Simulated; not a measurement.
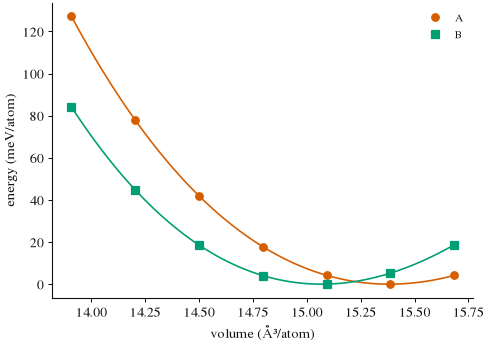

The figure compares two calculations of the energy against volume, each curve from its own zero. The first is for TiPt₃, space group Pm-3m (No. 221).

The cell holds 4 atoms.

Computed with an electronic-structure code: plane-wave DFT, no spin polarisation; energies at scaled volumes of the given cell, shape and fractions fixed, counted from the fit's minimum, third-order Birch-Murnaghan fit. Level: PBE.

k mesh 7×7×7; occupations Fermi–Dirac; smearing width 0.05 eV; potentials built-in PAW; wave cutoff 420 eV; density cutoff 1680 eV.

In the second, the level changes from PBE to r2SCAN. The second calculation uses wave cutoff 500.0 eV.

Which of A and B is the second calculation, and what did the change do?

B. The equilibrium volume falls from 15.38 to 15.07 Å³/atom (−2.0 %) and the bulk modulus rises from 235 to 257 GPa (+9.4 %).

For both, limits of the calculation: spin-orbit coupling left out, heavy elements.

V0 and the bulk modulus come from third-order Birch–Murnaghan fits.

Wall times with 4 atoms in the input: PBE single point (7 runs), 1 to 1.9 s each; r2SCAN single point (7 runs), 3.2 to 4.1 s each; PBE equation of state, 8.3 s; r2SCAN equation of state, 24 s. They ran on 2 threads of Arm Neoverse V2. This isn't a like-for-like benchmark. The hosts were shared with other jobs. The program was a development build.
